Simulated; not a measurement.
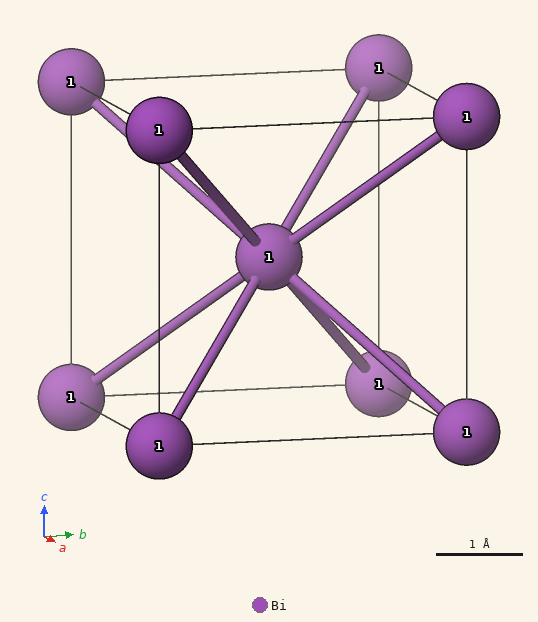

Fig. 1: The input geometry (ball-and-stick view of the cell 2 times as large as that of the calculation, set on its symmetry axes, seen slightly off an axis; atoms are numbered from 1 in the order of the input). Near neighbours in the crystal (not all of them lie inside the picture): Bi has 8 Bi at 3.25 Å.

## Bi: geometry relaxation

The run: geometry relaxation of Bi (1 atom in the cell). Method and program: DFT PBEsol, scalar-relativistic, plane waves, PAW, no spin polarisation.

The structure derives from a Materials Project entry. Figures and captions count atoms from 1; the log counts them from 0 in places.

## Log
```
Engine: dft, x86_64-unknown-linux-gnu
Pseudopotentials: kind: paw
Pseudopotential: Bi, paw, valence charge 15, recommended cutoff 420 eV (normal), Bi.paw
Functional definition: PBEsol
  exchange = pbesol_x
  correlation = pbesol_c
Crystal: 1 atoms, lattice volume = 26.483 Å³
Basis set: ecut = 420 eV, 531 PW (Γ), exchange–correlation on 48×48×48 points (8 copies of the dense FFT grid, shifted against one another)
Bands: 12, of which v1, the nominal top of the filled ones, is band 8 counted from 1 (7 counted from 0)
Symmetry: 48 space group operations
Space group: Im-3m (ITA 229), of the structure as read, at distance tolerance 3.0e-5 Å
k-points: 145 of 4096
Non-local potential: Bi, projectors of the file, l = 0: 2, l = 1: 2, l = 2: 2, l = 3: 2
PAW form: soft (Blöchl's): semilocal exchange-correlation on the pseudo side does not see the compensation charge
PAW frozen core: Bi, regenerated for the run's functional, and the local potential with it (the file was generated under x = pbe(κ = 0.804, μ = 0.2195149727645171), c = pbe(β = 0.06672455060314922))
PAW one-centre angular grid: Bi, 590 points (default); XC on 64 Gauss nodes
Initial density: superposition of atomic densities (neutral atoms: chi_scale 0, normalization atom), corrected by the library's trained network
Initial wavefunctions: pseudopotential atomic-orbital guess
Functional: x = pbesol(κ = 0.804, μ = 0.12345679012345678), c = pbesol(β = 0.046)
SCF iter   1: F=—  HF=-12241.830866 eV  |F-HF|=—  |Δ(HF+E_count)|=         —  Δρ=1.13e-3  dr2=2.13e-4  ethr=1.77e-3  ⟨swp⟩=5.0  Hψ=10006  notcnv=0
preconditioner: auto → Kerker (q_TF=auto, 2.482 Å⁻¹)  [metal: Δε(μ)=0.043 eV  Ē_g=24.841 eV  σ=0.100 eV  W_gap=0.11  n_scr=12 (ndim 8)  ℏωp=27.9 eV  f_vac=0.000  D(μ)=0.53/eV (n_scr^D=0)]
SCF iter   2: F=—  HF=-12241.830341 eV  |F-HF|=—  |Δ(HF+E_count)|=   5.25e-4  Δρ=8.63e-4  dr2=1.45e-4  ethr=1.42e-6  ⟨swp⟩=2.4  Hψ=4090  notcnv=0
SCF iter   3: F=—  HF=-12241.830328 eV  |F-HF|=—  |Δ(HF+E_count)|=   1.30e-5  Δρ=4.56e-4  dr2=3.27e-5  ethr=9.64e-7  ⟨swp⟩=2.0  Hψ=2809  notcnv=0
SCF iter   4: F=—  HF=-12241.830298 eV  |F-HF|=—  |Δ(HF+E_count)|=   2.99e-5  Δρ=1.95e-4  dr2=5.11e-6  ethr=2.18e-7  ⟨swp⟩=2.7  Hψ=3062  notcnv=0
iter 5 did not close the SCF: its close was put off for the readings that it lacked (scf_convergence_deferred on its scf_iter line)
SCF iter   5: F=-12241.830294 eV  HF=-12241.830294 eV  |F-HF|=2.54e-9  |Δ(HF+E_count)|=   3.92e-6  Δρ=1.34e-5  dr2=3.62e-8  ethr=3.41e-8  ⟨swp⟩=2.0  Hψ=2805  notcnv=0
SCF iter   6: F=-12241.830294 eV  HF=-12241.830294 eV  |F-HF|=1.28e-8  |Δ(HF+E_count)|=   1.05e-8  Δρ=7.39e-6  dr2=1.26e-8  ethr=2.41e-10  ⟨swp⟩=7.3  Hψ=9640  notcnv=0
SCF 1 converged in 6 iterations: F = -12241.830294 eV  dr2 = 1.26e-8
  greatest PAW one-centre occupation: 0.988 electrons in one spin orbital (limit 2), on the Bi atom at site 0 (counted from 0), in its partial waves of l = 2
relax step   1: F+E_penalty+E_count = -12241.83029411 eV  Δ(F+E_penalty+E_count) = +0.000e0 eV  max|allowed force component| = 0.000e0 eV/Å  Δτ_max = 0.0000 Å  P = +10.031 GPa  Ω = 26.483 Å³  (6 SCF iters, dr2 threshold 1.00e-7 eV, accepted)
Crystal: 1 atoms, lattice volume = 26.444 Å³
Initial density: handed on by an earlier stage of this run
Initial wavefunctions: those handed on with the density
iter 1 solved again at ethr=1.78e-9 eV; its pass at ethr=3.10e-3 eV (dr2=2.68e-7 eV) is discarded
SCF iter   1: F=—  HF=-12241.827834 eV  |F-HF|=—  |Δ(HF+E_count)|=         —  Δρ=2.77e-5  dr2=1.50e-7  ethr=1.78e-9  ⟨swp⟩=3.4  Hψ=14953  notcnv=0
preconditioner: auto → Kerker (q_TF=auto, 2.482 Å⁻¹)  [metal: Δε(μ)=0.042 eV  Ē_g=24.869 eV  σ=0.100 eV  W_gap=0.11  n_scr=12 (ndim 8)  ℏωp=28.0 eV  f_vac=0.000  D(μ)=0.53/eV (n_scr^D=0)]
SCF iter   2: F=—  HF=-12241.827834 eV  |F-HF|=—  |Δ(HF+E_count)|=   1.65e-7  Δρ=1.59e-5  dr2=5.06e-8  ethr=1.00e-9  ⟨swp⟩=1.0  Hψ=1740  notcnv=0
SCF iter   3: F=-12241.827834 eV  HF=-12241.827834 eV  |F-HF|=2.67e-10  |Δ(HF+E_count)|=   1.42e-8  Δρ=2.45e-6  dr2=1.15e-9  ethr=7.90e-11  ⟨swp⟩=7.0  Hψ=11519  notcnv=0
SCF 2 converged in 3 iterations: F = -12241.827834 eV  dr2 = 1.15e-9
relax step   2: F+E_penalty+E_count = -12241.82783433 eV  Δ(F+E_penalty+E_count) = +2.460e-3 eV  max|allowed force component| = 0.000e0 eV/Å  Δτ_max = 0.0000 Å  P = +10.187 GPa  Ω = 26.444 Å³  energy of the carried Pulay correction = +8.770e-6 eV  (3 SCF iters, dr2 threshold 1.19e-8 eV, rejected (line search))
Crystal: 1 atoms, lattice volume = 26.466 Å³
iter 1 solved again at ethr=4.00e-10 eV; its pass at ethr=3.10e-3 eV (dr2=6.00e-8 eV) is discarded
SCF iter   1: F=—  HF=-12241.829209 eV  |F-HF|=—  |Δ(HF+E_count)|=         —  Δρ=1.14e-5  dr2=2.27e-8  ethr=4.00e-10  ⟨swp⟩=3.4  Hψ=15180  notcnv=0
preconditioner: auto → Kerker (q_TF=auto, 2.482 Å⁻¹)  [metal: Δε(μ)=0.043 eV  Ē_g=24.865 eV  σ=0.100 eV  W_gap=0.11  n_scr=12 (ndim 8)  ℏωp=28.0 eV  f_vac=0.000  D(μ)=0.53/eV (n_scr^D=0)]
SCF iter   2: F=—  HF=-12241.829209 eV  |F-HF|=—  |Δ(HF+E_count)|=   2.12e-7  Δρ=7.12e-6  dr2=9.06e-9  ethr=1.51e-10  ⟨swp⟩=1.0  Hψ=1741  notcnv=0
SCF iter   3: F=—  HF=-12241.829209 eV  |F-HF|=—  |Δ(HF+E_count)|=   2.88e-9  Δρ=9.33e-7  dr2=1.62e-10  ethr=6.04e-11  ⟨swp⟩=2.1  Hψ=2410  notcnv=0
SCF iter   4: F=—  HF=-12241.829209 eV  |F-HF|=—  |Δ(HF+E_count)|=  8.55e-11  Δρ=1.84e-7  dr2=8.25e-12  ethr=1.08e-12  ⟨swp⟩=2.1  Hψ=2034  notcnv=0
SCF iter   5: F=-12241.829209 eV  HF=-12241.829209 eV  |F-HF|=7.28e-12  |Δ(HF+E_count)|=  1.82e-12  Δρ=4.74e-8  dr2=6.58e-13  ethr=1.00e-12  ⟨swp⟩=5.6  Hψ=6701  notcnv=0
SCF 3 converged in 5 iterations: F = -12241.829209 eV  dr2 = 6.58e-13
relax step   3: F+E_penalty+E_count = -12241.82920899 eV  Δ(F+E_penalty+E_count) = +1.085e-3 eV  max|allowed force component| = 0.000e0 eV/Å  Δτ_max = 0.0000 Å  P = +10.100 GPa  Ω = 26.466 Å³  energy of the carried Pulay correction = +3.884e-6 eV  (5 SCF iters, accepted)
Initial wavefunctions: pseudopotential atomic-orbital guess (no wavefunctions were taken with the density)
iter 1 solved again at ethr=1.47e-7 eV; its pass at ethr=3.10e-3 eV (dr2=2.21e-5 eV) is discarded
SCF iter   1: F=—  HF=-12241.829196 eV  |F-HF|=—  |Δ(HF+E_count)|=         —  Δρ=9.38e-7  dr2=5.80e-11  ethr=1.47e-7  ⟨swp⟩=3.2  Hψ=15051  notcnv=0
eigensolver tolerance schedule: the retry pair's looser diagonalisation over-reported the residual by 380878.32 of it (diagonalisation noise at an unbounded share of the residual, at the tolerance the schedule requests for it); recorded, not acted on — ethr = c·dr2/N_el stays at c = 1.0e-1
SCF iter   2: F=—  HF=-12241.829207 eV  |F-HF|=—  |Δ(HF+E_count)|=   1.04e-5  Δρ=2.49e-7  dr2=4.85e-12  ethr=1.00e-12  ⟨swp⟩=3.9  Hψ=4379  notcnv=0
SCF iter   3: F=-12241.829207 eV  HF=-12241.829207 eV  |F-HF|=7.28e-12  |Δ(HF+E_count)|=  8.73e-11  Δρ=1.43e-7  dr2=1.51e-12  ethr=1.00e-12  ⟨swp⟩=7.5  Hψ=9205  notcnv=0
SCF 4 converged in 3 iterations: F = -12241.829207 eV  dr2 = 1.51e-12
relax step   4: F+E_penalty+E_count = -12241.82920654 eV  Δ(F+E_penalty+E_count) = +2.453e-6 eV  max|allowed force component| = 0.000e0 eV/Å  Δτ_max = 0.0000 Å  P = +10.100 GPa  Ω = 26.466 Å³  stress off target by 9.51e-5 GPa  SCF on the basis re-selected at this cell (its energy is not comparable with the rows above)  (3 SCF iters)
```

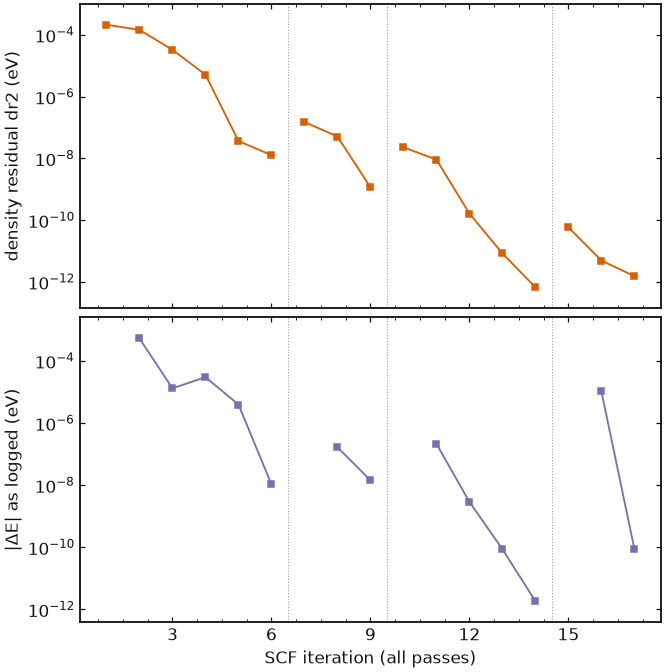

Fig. 2: Convergence of the self-consistent field: density residual dr2 and size of the energy change against the SCF iteration. The dotted lines part the SCF passes of the relaxation: geometry steps, rejected trials and re-solves on a re-selected basis. The passes take 6, 3, 5 and 3 iterations.

```
basis re-selected at this cell: Δ(F+E_penalty+E_count) = +2.453e-6 eV, ΔP = +0.000 GPa vs the last step (what re-selecting the basis moved, of the pressure what is left beyond the Pulay correction that the steps carried, after the strain that the cell walked since its last selection, with what the two solves' SCF thresholds leave and, on support functions, any second-order correction that the steps lacked; it is no measure of the basis error at this ecutwfc). This SCF's stress stands 9.51e-5 GPa from its target on what of the cell is left free (relax.cell.stress_tol is 2.00e-2 GPa) and its largest allowed force component is 0.00e0 eV/Å (relax.f_tol is 2.00e-3 eV/Å): within both
SCF converged after 3 iterations
Free energy (F): -12241.829207 eV
Harris-Foulkes:  -12241.829207 eV  (|F-HF|=7.28e-12)
Internal energy: -12241.811324 eV  (E = F + TS)
E sigma→0 (E₀):  -12241.820265 eV
Entropy (-TS):   -0.017883 eV (-17.883 meV/atom)
Fermi energy:    14.403927 eV
--- Per-component energies (eV) ---
  E_band       = -44.545575
  E_kinetic    = 305.193716
  E_local      = -1276.942886  (includes V_loc(G=0)·N_el)
  E_nonlocal   = 562.071621
  E_hartree    = 399.142882
  E_xc         = -151.789625
  E_vxc        = -146.138870  (∫ρ·V_xc dr)
  E_paw        = -10509.427706  (= ΣΔE_a)
  E_vpaw       = -287.014500  (= ΣTr[D̂ρ^β])
  E_aug_tail   = -0.000458  (compensation charges beyond the density's cutoff)
  E_ewald      = -1570.148621
  E_core_change = 0.089752  (= ΣΔE_core)
  E_smearing   = -0.017883  (= −TS)
  E_closure    = 0.000000  (closes the sum)
  Σ components = -12241.829207   (vs F -12241.829207, Δ=0.00e0)
--- Forces (eV/Å), atoms counted from 1 ---
  atom   1  Bi     0.00000000    -0.00000000     0.00000000
  max |Σ_I F_I| component: 4.60e-31 eV/Å
--- Stress (GPa, compression-positive) ---
       10.099905       0.000000      -0.000000
        0.000000      10.099905      -0.000000
       -0.000000      -0.000000      10.099905
  P = ⅓ Tr σ = 10.0999 GPa (100.999 kbar)
--- Band table (eV; the first three rows and the last of 145) ---
  k-point 0: bands = ["-8.7146", "-8.7146", "-8.7146", "-8.4949", "-8.4949", "-0.3553", "20.8218", "20.8218", "20.8218", "24.8601", "24.8601", "24.8601"]
  k-point 1: bands = ["-8.7174", "-8.7105", "-8.7015", "-8.4981", "-8.4953", "-0.2689", "19.8993", "20.5195", "20.7141", "24.2567", "24.6132", "24.7699"]
  k-point 2: bands = ["-8.7253", "-8.6997", "-8.6639", "-8.5066", "-8.4965", "-0.0103", "17.9927", "19.7903", "20.3997", "23.3765", "24.1243", "24.7158"]
  k-point 144: bands = ["-8.7476", "-8.7476", "-8.3905", "-8.3905", "-8.3905", "6.6512", "12.2227", "12.2227", "12.2227", "17.7931", "17.7931", "30.1161"]
--- Relaxed structure (3 steps of the walk, 2 accepted, 1 SCFs on fresh bases) ---
  F+E_penalty+E_count = -12241.82920654 eV   max|allowed force component| = 0.000e0 eV/Å   (the final SCF, on the basis selected at the relaxed cell)
  cell:  # Å, volume = 26.4661 Å³
    - [-1.8773423626898589, 1.8773423626898589, 1.8773423626898589]
    - [1.8773423626898589, -1.8773423626898589, 1.8773423626898589]
    - [1.8773423626898589, 1.8773423626898589, -1.8773423626898589]
  atoms:
    - { symbol: Bi, position: [0.0, 0.0, 0.0] }
```

## Trajectory as extended XYZ (Å, eV, eV/Å), 4 frames, from step=1 to step=4
```
1
Lattice="-1.8778 1.8778 1.8778 1.8778 -1.8778 1.8778 1.8778 1.8778 -1.8778" Properties=species:S:1:pos:R:3:forces:R:3 step=1 energy=-12241.83029 pressure_GPa=10.03
Bi    0.0000    0.0000    0.0000    0.0000   0.0000   0.0000
1
Lattice="-1.8768 1.8768 1.8768 1.8768 -1.8768 1.8768 1.8768 1.8768 -1.8768" Properties=species:S:1:pos:R:3:forces:R:3 step=2 energy=-12241.82783 pressure_GPa=10.19 accepted=F
Bi    0.0000    0.0000    0.0000    0.0000   0.0000   0.0000
1
Lattice="-1.8773 1.8773 1.8773 1.8773 -1.8773 1.8773 1.8773 1.8773 -1.8773" Properties=species:S:1:pos:R:3:forces:R:3 step=3 energy=-12241.82921 pressure_GPa=10.10
Bi    0.0000    0.0000    0.0000    0.0000   0.0000   0.0000
1
Lattice="-1.8773 1.8773 1.8773 1.8773 -1.8773 1.8773 1.8773 1.8773 -1.8773" Properties=species:S:1:pos:R:3:forces:R:3 step=4 energy=-12241.82921 pressure_GPa=10.10
Bi    0.0000    0.0000    0.0000    0.0000   0.0000   0.0000
```

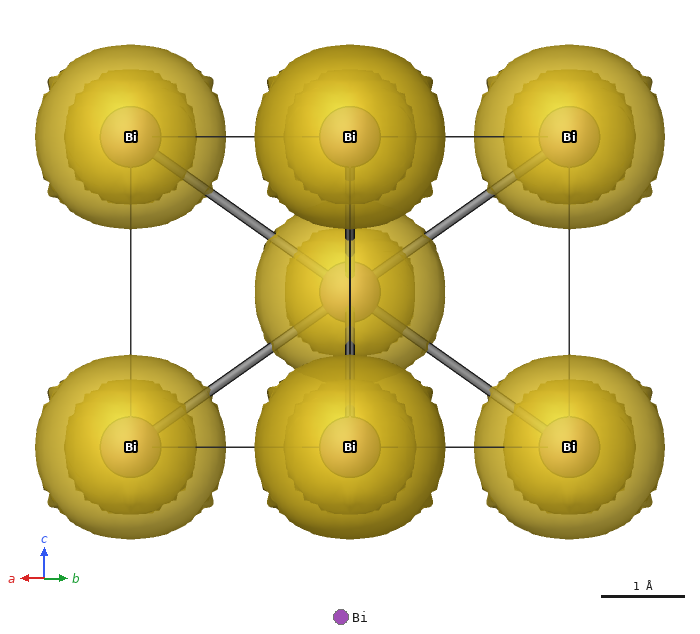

Fig. 3: Isosurface of the ELF at 0.4 (yellow), seen along [110]. Only the valence region is drawn (cores and ρ < 0.01 e/Å³ removed). Sticks mark near contacts. The outline is the cell set on symmetry axes. Along the contacts the grid gives the following. The fields are those of the smooth PAW valence density.

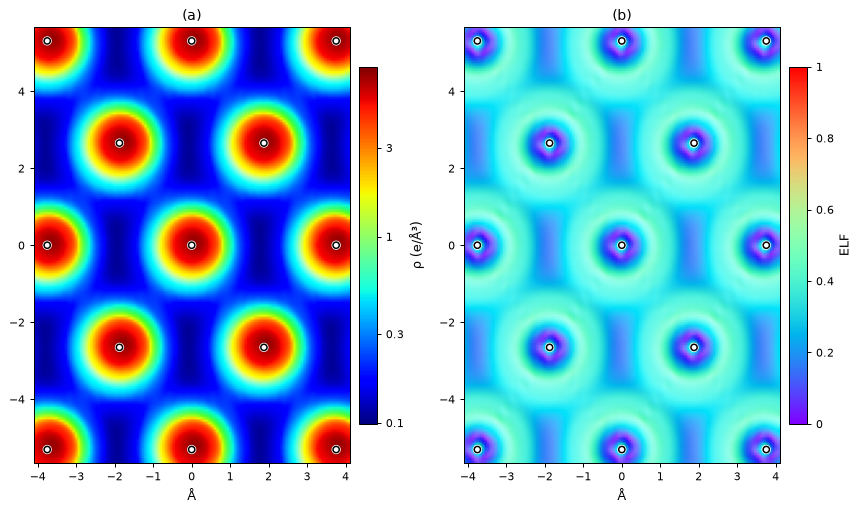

Fig. 4: (a) valence charge density (pseudo); (b) electron localisation function on the (101) plane of the conventional cell. Circles mark the nuclei in the plane (Bi). The plane passes through Bi nuclei. Away from the nuclei the density in this plane falls to 0.1 e/Å³ at its lowest. The strong features right at Bi lie inside the PAW spheres (semicore, d or f shells) and say nothing about bonding.

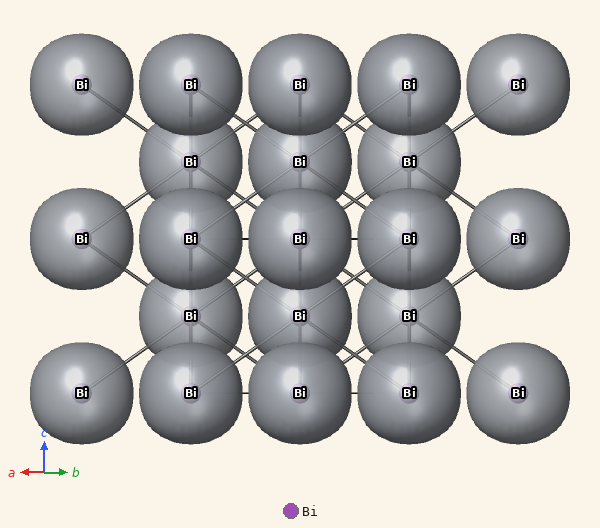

Fig. 5: Isosurface of the valence pseudo-density at 0.3 e/Å³ (grey), seen along [110]. Sticks mark near contacts. The outline is the cell set on symmetry axes. At this value the density breaks into separate islands; it holds about 80 % of the electrons treated as valence (semicore included). It is pinched off along the Bi–Bi (3.25 Å) contacts. On the grid the lowest density along these lines, outside the cores, is 0.2 e/Å³ (Bi–Bi, 3.25 Å).

The run was set up as follows.

## Input
```yaml
crystal:
  lattice:
    - [-1.8777521352, 1.8777521352, 1.8777521352]
    - [1.8777521352, -1.8777521352, 1.8777521352]
    - [1.8777521352, 1.8777521352, -1.8777521352]
  atoms:
    - { symbol: Bi, position: [0.0, 0.0, 0.0] }
basis:
  ecutwfc: 420
kpoints:
  mp_grid: { grid: [16, 16, 16] }
hamiltonian:
  xc: pbesol
scf:
  occupations: { method: fermi_dirac, width: 0.1 }
output:
  forces: true
  stress: true
  eigenvalues: true
  write_density: true
  write_potential: true
  elf: true
  volumetric_format: npy
relax:
  adjacent_minimum: "off"
  f_tol: 0.002
  max_steps: 60
  cell: { stress_tol: 0.02, p_target: 10.1 }
```

Launch command:
```bash
dft run input.yaml --threads 1 --pin off --max-ram 2560MiB --backend cpu --events-out ev --progress --plain --runs-dir out
```

## Results in brief

| quantity | value |
| --- | --- |
| outcome | converged |
| space group (tolerance 0.01 Å) | Im-3m (229) |
| electrons treated | 15 |
| free energy | −12241.8292 eV |
| Fermi energy | 14.404 eV |
| gap on the k-point mesh | none (metallic) |
| pressure | 10.10 GPa |
| final volume | 26.47 Å³ |
| largest force (length of the vector) at the end | under 0.001 eV/Å |
| final cell | a = 3.252 Å, b = 3.252 Å, c = 3.252 Å, α = 109.47°, β = 109.47°, γ = 109.47° |
| hardware | 1 thread of Intel Xeon @ 2.50GHz (Skylake/Cascade Lake), 160 GiB of memory available, shared host |
| wall time | 15 s |
| peak memory | 0.44 GiB |

## Notes

Spin–orbit coupling is left out, which matters for Bi. The cell was relaxed to the target pressure of the input; what is minimised is then the enthalpy E + pV.
